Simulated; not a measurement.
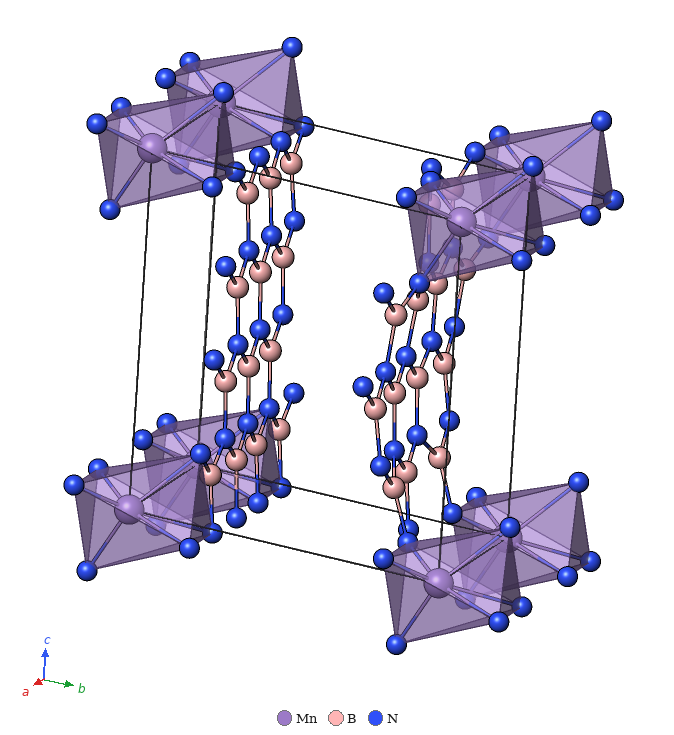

Crystal structure, polyhedral style, seen slightly off an axis. The edges of the cell (the run's own, in a reduced setting) are marked. Some atoms of the next cells are drawn as well.

The lattice constants are a = 7.51 Å, b = 8.22 Å, c = 9.03 Å, α = 97.26°, β = 106.13°, γ = 117.14°.

The composition is MnB23N24.

> What surrounds each B atom?

Each B has three N in a trigonal planar arrangement at about 1.4 Å.

> Describe the connectivity.

The contacts within bonding distance build MnB23N24 layers parallel to (010).

Its origin is a structure listed in the Materials Project, repeated into a supercell with a point defect put in. The atoms were relaxed in a fixed cell with DFT, PBE, plane-wave PAW, scalar-relativistic.

Run time: the run behind this (48 atoms in its input) took 32 min (wall time) on 4 threads of Arm Neoverse V1. The host was shared, so the time is rough. The program was a development build.
